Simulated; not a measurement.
Input

```
crystal:
  lattice:
    - [2.09449339721, 1.20925632669, 3.6790257848]
    - [-2.09449339721, 1.20925632669, 3.6790257848]
    - [0.0, -2.41851265339, 3.6790257848]
  atoms:
    - { symbol: Ge, position: [0.00777681, 0.00777681, 0.00777681] }
    - { symbol: Te, position: [0.47122319, 0.47122319, 0.47122319] }
kpoints:
  mp_grid: { grid: [12, 12, 12] }
scf:
  occupations: { method: fermi_dirac, width: 0.1 }
hamiltonian:
  xc: lda
  pseudopotentials: { kind: paw }
relax:
  f_tol: 0.002
  max_steps: 80
  cell: {}
output:
  forces: true
  stress: true
  write_density: true
  write_potential: true
  elf: true
  volumetric_format: npy
```

Run with:

```sh
dft run input.yaml --threads 1 --pin off --max-ram 2560MiB --backend cpu --events-out ev --progress --plain --runs-dir out
```

Below, planes, directions and counts refer to the conventional cell (a = 4.13 Å, b = 4.13 Å, c = 10.36 Å, α = 90.00°, β = 90.00°, γ = 120.00°).

The fields are those of the relaxed geometry.

Space group R3m; a structure from a database of computed crystals, not necessarily the ambient phase.

Method: DFT, LDA, PAW with the program's default frozen-core files, scalar-relativistic; relaxation of cell and atoms.

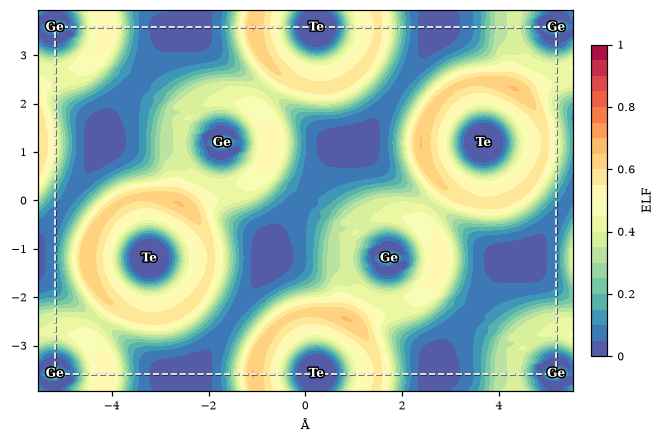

GeTe. ELF on the (110) plane of the conventional cell.

In a PAW calculation such maps are meaningful between the atoms, not at the nuclei.

> What does the map show?

The section cuts through Ge and Te sites.
Ge–Te (2.82 Å): the ELF peaks at about 0.65 in the valence shell of Te, 1.3 Å from its nucleus, and is about 0.65 at the midpoint.
Ge–Te (3.08 Å): the ELF peaks at about 0.60 in the valence shell of Te, 1.2 Å from its nucleus, and drops to about 0.40 between the two atoms.

Timing: the LDA relaxation behind this (2 atoms in its input) needed 2.9 min (wall time) on one thread of Arm Neoverse V1, with a peak memory of 0.5 GiB. The host was shared, and the program was a development build.
